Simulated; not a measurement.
**ZrO2: phonon calculation**

- system: ZrO2 (3 atoms in the cell)
- method: DFT PBE, scalar-relativistic, plane waves, PAW, no spin polarisation

The structure derives from an entry of the Crystallography Open Database. It belongs to a series of runs on one base structure; here: zone-centre phonons at 50 GPa.

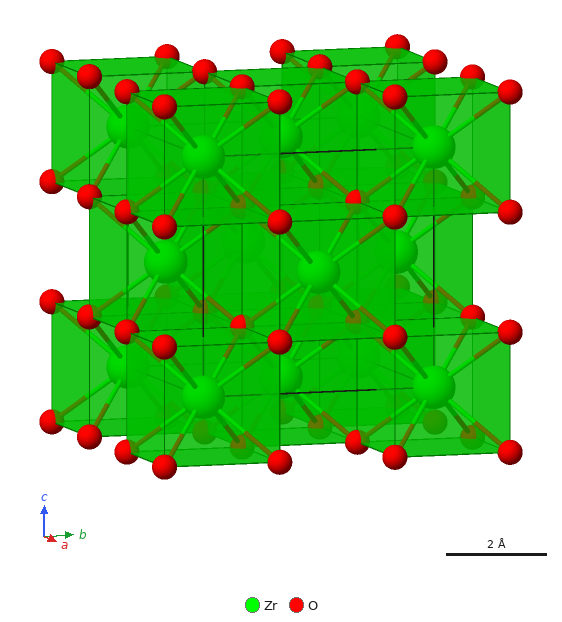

**Figure 1.** The input geometry (polyhedral view of the cell 4 times as large as that of the calculation, set on its symmetry axes, seen slightly off an axis; polyhedra are completed across the faces of the cell).

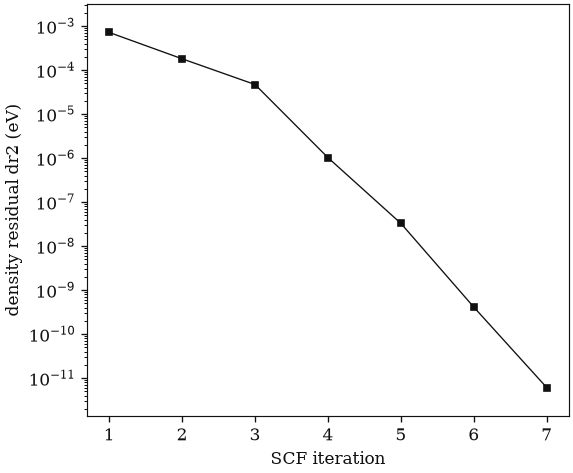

**Figure 2.** Convergence of the self-consistent field: density residual dr2 against the SCF iteration. The residual falls at every step.

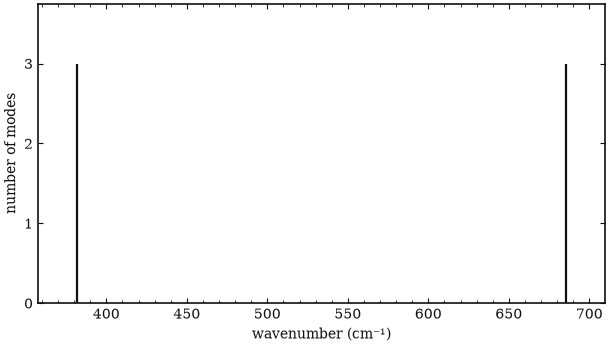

**Figure 3.** Optical phonons at the zone centre (no LO–TO term); neighbouring modes closer than 3 cm⁻¹ are counted in one stick. 6 modes from 382 to 685 cm⁻¹, none imaginary.

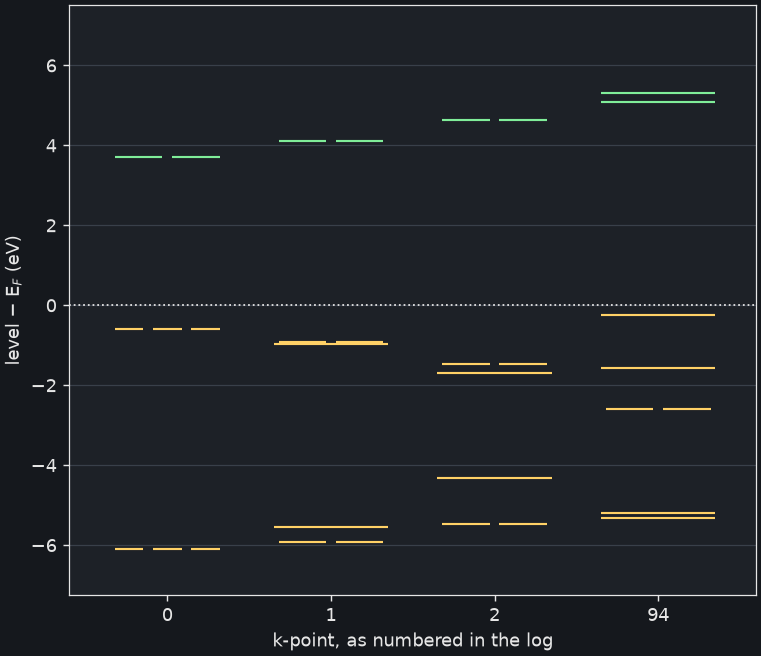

**Figure 4.** Kohn–Sham levels near the Fermi level (dotted) at the few k-points that the log prints; levels within 0.02 eV of each other stand side by side. Among these points the highest filled and lowest empty levels are 3.97 eV apart; the gap on the full mesh, 3.72 eV, has an edge at a point that isn't printed.

The input that produced these results follows, with the program's output.

## Input
```yaml
crystal:
  lattice:
    - [0.0, 2.4303970575, 2.4303970575]
    - [2.4303970575, 0.0, 2.4303970575]
    - [2.4303970575, 2.4303970575, 0.0]
  atoms:
    - { symbol: Zr, position: [0.0, 0.0, 0.0] }
    - { symbol: O, position: [0.25, 0.25, 0.25] }
    - { symbol: O, position: [0.75, 0.75, 0.75] }
basis:
  ecutwfc: 420
kpoints:
  mp_grid: { grid: [8, 8, 8] }
hamiltonian:
  xc: pbe
scf:
  occupations: { method: fixed }
output:
  eigenvalues: true
phonons:
  method: dfpt
  dielectric: true
  rigid_motions: translations
  eigenvectors: true
```

Launched with:
```bash
dft run input.yaml --threads 1 --pin off --max-ram 3072MiB --backend cpu --events-out ev --progress --plain --runs-dir out
```

## Log
```
Engine: dft, x86_64-unknown-linux-gnu
Pseudopotentials: kind: paw
Pseudopotential: Zr, paw, valence charge 12, recommended cutoff 420 eV (normal), Zr.paw
Pseudopotential: O, paw, valence charge 6, recommended cutoff 420 eV (normal), O.paw
Functional definition: PBE
  parameter kappa = 0.804
  parameter beta = 0.06672455060314922
  exchange = pbe_x(kappa = kappa, mu = beta*pi^2/3)
  correlation = pbe_c(beta = beta)
Crystal: 3 atoms, lattice volume = 28.712 Å³
Basis set: ecut = 420 eV, 537 PW (Γ), exchange–correlation on 48×48×48 points (8 copies of the dense FFT grid, shifted against one another)
Bands: 16, of which v1, the nominal top of the filled ones, is band 12 counted from 1 (11 counted from 0)
Symmetry: 48 space group operations
k-points: 95 of 512 (irreducible under 4 space group operations, time reversal used)
Non-local potential: Zr, projectors of the file, l = 0: 3, l = 1: 2, l = 2: 2, l = 3: 2
Non-local potential: O, projectors of the file, l = 0: 2, l = 1: 2, l = 2: 1
PAW form: soft (Blöchl's): semilocal exchange-correlation on the pseudo side does not see the compensation charge
PAW one-centre angular grid: Zr, 590 points (default); XC on 64 Gauss nodes
PAW one-centre angular grid: O, 110 points (default); XC on 64 Gauss nodes
Initial density: superposition of atomic densities (neutral atoms: chi_scale 0, normalization atom), corrected by the library's trained network
Initial wavefunctions: pseudopotential atomic-orbital guess
Functional: x = pbe(κ = 0.804, μ = 0.2195149727645171), c = pbe(β = 0.06672455060314922)
SCF iter   1: F=—  HF=-5323.169320 eV  |F-HF|=—  |Δ(HF+E_count)|=         —  Δρ=2.56e-3  dr2=7.15e-4  ethr=1.77e-3  ⟨swp⟩=4.0  Hψ=6762  notcnv=0  defer=188
preconditioner: auto → none  [insulator: Δε(μ)=3.741 eV  Ē_g=18.316 eV  n_scr=14 (ndim 8)  ℏωp=32.5 eV  f_vac=0.015  ε∞_Penn≈4.1]
SCF iter   2: F=—  HF=-5323.169109 eV  |F-HF|=—  |Δ(HF+E_count)|=   2.12e-4  Δρ=1.29e-3  dr2=1.80e-4  ethr=2.98e-6  ⟨swp⟩=2.0  Hψ=3610  notcnv=0  defer=190
SCF iter   3: F=—  HF=-5323.169239 eV  |F-HF|=—  |Δ(HF+E_count)|=   1.30e-4  Δρ=6.70e-4  dr2=4.68e-5  ethr=7.50e-7  ⟨swp⟩=2.0  Hψ=2359  notcnv=0  defer=187
SCF iter   4: F=—  HF=-5323.169294 eV  |F-HF|=—  |Δ(HF+E_count)|=   5.58e-5  Δρ=1.27e-4  dr2=1.02e-6  ethr=1.95e-7  ⟨swp⟩=2.6  Hψ=2545  notcnv=0  defer=40
SCF iter   5: F=—  HF=-5323.169297 eV  |F-HF|=—  |Δ(HF+E_count)|=   2.67e-6  Δρ=2.10e-5  dr2=3.27e-8  ethr=4.24e-9  ⟨swp⟩=2.0  Hψ=2547  notcnv=0
SCF iter   6: F=—  HF=-5323.169297 eV  |F-HF|=—  |Δ(HF+E_count)|=   8.32e-8  Δρ=1.59e-6  dr2=4.09e-10  ethr=1.36e-10  ⟨swp⟩=2.0  Hψ=2648  notcnv=0
SCF iter   7: F=-5323.169297 eV  HF=-5323.169297 eV  |F-HF|=3.64e-12  |Δ(HF+E_count)|=  2.55e-11  Δρ=1.99e-7  dr2=6.07e-12  ethr=1.00e-12  ⟨swp⟩=7.8  Hψ=8594  notcnv=0
SCF 1 converged in 7 iterations: F = -5323.169297 eV  dr2 = 6.07e-12
  greatest PAW one-centre occupation: 0.995 electrons in one spin orbital (limit 2), on the Zr atom at site 0 (counted from 0), in its partial waves of l = 0
DFPT response loops at Γ: preconditioner auto → none (the input reference at scf.mixing.eps_inf says where Resta's filter doesn't serve); β = 0.50; Broyden in place of MSR1
SCF converged after 7 iterations
Free energy (F): -5323.169297 eV
Harris-Foulkes:  -5323.169297 eV  (|F-HF|=3.64e-12)
Internal energy: -5323.169297 eV  (E = F + TS)
E sigma→0 (E₀):  -5323.169297 eV
Fermi energy:    14.546307 eV
--- Per-component energies (eV) ---
  E_band       = -4.480734
  E_kinetic    = 702.318252
  E_local      = -1033.119051  (includes V_loc(G=0)·N_el)
  E_nonlocal   = 171.762735
  E_hartree    = 346.978535
  E_xc         = -315.679521
  E_vxc        = -387.903376  (∫ρ·V_xc dr)
  E_paw        = -3270.243916  (= ΣΔE_a)
  E_vpaw       = -151.501471  (= ΣTr[D̂ρ^β])
  E_aug_tail   = 0.005075  (compensation charges beyond the density's cutoff)
  E_ewald      = -1925.191406
  E_smearing   = -0.000000  (= −TS)
  E_closure    = 0.000000  (closes the sum)
  Σ components = -5323.169297   (vs F -5323.169297, Δ=0.00e0)
--- Band table (eV; the first three rows and the last of 95) ---
  k-point 0: bands = ["-32.9054", "-10.7298", "-10.7298", "-10.7298", "-4.3189", "-1.2506", "8.4570", "8.4570", "8.4570", "13.9629", "13.9629", "13.9629", "18.2688", "18.2688", "22.1722", "25.6933"]
  k-point 1: bands = ["-32.8913", "-10.9510", "-10.7484", "-10.7484", "-3.9880", "-1.4657", "8.6363", "8.6363", "8.9999", "13.5906", "13.6302", "13.6302", "18.6456", "18.6456", "22.6145", "25.0228"]
  k-point 2: bands = ["-32.8569", "-11.4195", "-10.7928", "-10.7928", "-3.3730", "-1.7554", "9.0684", "9.0684", "10.2374", "12.8439", "13.0844", "13.0844", "19.1839", "19.1839", "22.3467", "24.8337"]
  k-point 94: bands = ["-32.7754", "-11.6012", "-11.6012", "-11.0528", "-2.0107", "-2.0107", "9.2355", "9.3436", "11.9511", "11.9511", "12.9830", "14.2996", "19.6254", "19.8514", "22.1120", "22.1120"]
--- Phonons (Γ-DFPT): 2 representative perturbations + reference, on 95 of 512 k-points (Σ response iterations 6) ---
  k mesh reduced under 4 symmetry operations, with k and −k counted as one. Each operation leaves every solved perturbation unchanged. A smaller set is not considered because the run solves the response to a homogeneous field
  ASR residual: 9.862e-5 → 0.000e0 eV/Å²; symmetrization residual: 7.691e-7 eV/Å²
  ASR residual per site (eV/Å²): 9.86e-5 3.23e-5 3.23e-5
  Γ frequencies (cm⁻¹): 0.00 0.00 0.00 381.79 381.79 381.79 685.44 685.44 685.44
  ε∞ (high-frequency dielectric tensor):
        5.683683    -0.000000    -0.000000
       -0.000000     5.683683     0.000000
       -0.000000    -0.000000     5.683683
  ε⁰ (static dielectric tensor: ions relaxed, cell fixed):
       22.348277     0.000000     0.000000
        0.000000    22.348277     0.000000
        0.000000     0.000000    22.348277
  ε⁰ − ε∞ (ionic part):
       16.664594     0.000000     0.000000
        0.000000    16.664594     0.000000
        0.000000     0.000000    16.664594
  softest optical mode at Γ: 381.79 cm⁻¹; the repairs (sum rule, projections) moved no ω² at Γ by more than (0.82 cm⁻¹)²
  Born effective charges Z* (e; rows j = field, columns β = displacement):
    site 0:
         5.79446   -0.00000    0.00000
         0.00000    5.79446    0.00000
         0.00000    0.00000    5.79446
    site 1:
        -2.89723    0.00000   -0.00000
        -0.00000   -2.89723   -0.00000
        -0.00000   -0.00000   -2.89723
    site 2:
        -2.89723    0.00000   -0.00000
        -0.00000   -2.89723   -0.00000
        -0.00000   -0.00000   -2.89723
  Z* charge neutrality: 1.600e-5 e pre-enforcement
  k-mesh period / interband length: 27.5 Å / 1.36 Å = 20.17 at k = (0.0000, 0.0000, 0.0000), direct gap 4.306 eV — 14 or more, which is no proof of convergence
  optical modes at Γ without the LO–TO term, one row a degenerate level:
      ω (cm⁻¹)  modes    IR ((D/Å)²/amu)
        381.79      3            98.0997
        685.44      3             0.0000
  optical modes at Γ + LO–TO along q̂ = [1.0000, 0.0000, 0.0000]:
      ω (cm⁻¹)  modes    IR ((D/Å)²/amu)
        381.79      2            65.3998
        685.44      3             0.0000
        757.06      1            32.6999
  optical modes at Γ + LO–TO along q̂ = [0.0000, 1.0000, 0.0000]:
      ω (cm⁻¹)  modes    IR ((D/Å)²/amu)
        381.79      2            65.3998
        685.44      3             0.0000
        757.06      1            32.6999
  optical modes at Γ + LO–TO along q̂ = [0.0000, 0.0000, 1.0000]:
      ω (cm⁻¹)  modes    IR ((D/Å)²/amu)
        381.79      2            65.3998
        685.44      3             0.0000
        757.06      1            32.6999
```

## Key numbers

```tsv
quantity	value
outcome	converged
space group (tolerance 0.01 Å)	Fm-3m (225)
electrons treated	24
free energy	−5323.1693 eV
Fermi energy	14.546 eV
gap on the k-point mesh	3.72 eV
ε∞ (xx, yy, zz)	5.68, 5.68, 5.68
Born charges (mean of the diagonal)	Zr1 (5.79 e); O2, O3 (−2.90 e)
hardware	1 thread of Intel Xeon @ 2.50GHz (Skylake/Cascade Lake), 189 GiB of memory available, shared host
wall time	40 s
peak memory	0.51 GiB
```
